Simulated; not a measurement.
Te2Pt (P-3m1, No. 164): the geometry relaxed with DFT PBE, scalar-relativistic, plane waves, PAW.

```cif
data_structure
_symmetry_space_group_name_H-M 'P-3m1'
_symmetry_Int_Tables_number 164
_cell_length_a 4.0882
_cell_length_b 4.0882
_cell_length_c 5.3946
_cell_angle_alpha 90.000
_cell_angle_beta 90.000
_cell_angle_gamma 120.000
_cell_volume 78.08
loop_
_atom_site_label
_atom_site_type_symbol
_atom_site_symmetry_multiplicity
_atom_site_Wyckoff_symbol
_atom_site_fract_x
_atom_site_fract_y
_atom_site_fract_z
_atom_site_occupancy
Te1 Te 2 d 0.33333 0.66667 0.25272 1
Pt1 Pt 1 a 0.00000 0.00000 0.00000 1
```

What will a Z-contrast image along [201] show? Simulation: incoherent imaging, intensity Z^1.7 per atom, probe width 0.80 Å, thin sample. The probe carries 25 % of its weight in a tail 2.5 times as wide. Shot noise was added.

Answer. The projected structure repeats with a cell of 2.25 × 3.72 Å, 108°. The brightest columns hold 1 Pt per repeat; in falling brightness follow 1 Te (about 50 %). Brightness is counted from the darkest point of the image. The closest visible columns (Pt and Te) are 1.18 Å apart in projection. Along the beam the structure repeats every 9.80 Å (by the cell; the image doesn't show it).

| column | atoms along the beam per repeat | peak brightness |
| --- | --- | --- |
| Pt | 1 Pt | 100 % |
| Te | 1 Te | 50 % |

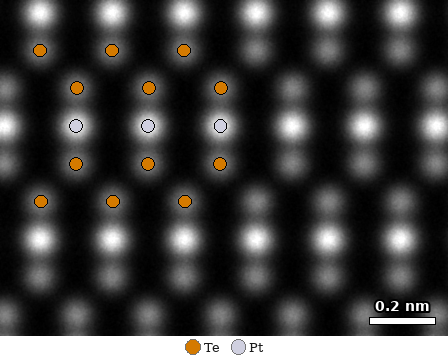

The simulated image, with the columns of the model marked in one corner.

Timing: the PBE cell relaxation behind this (3 atoms in its input) took 54 s on one thread (processor not recorded). The program was a development build.
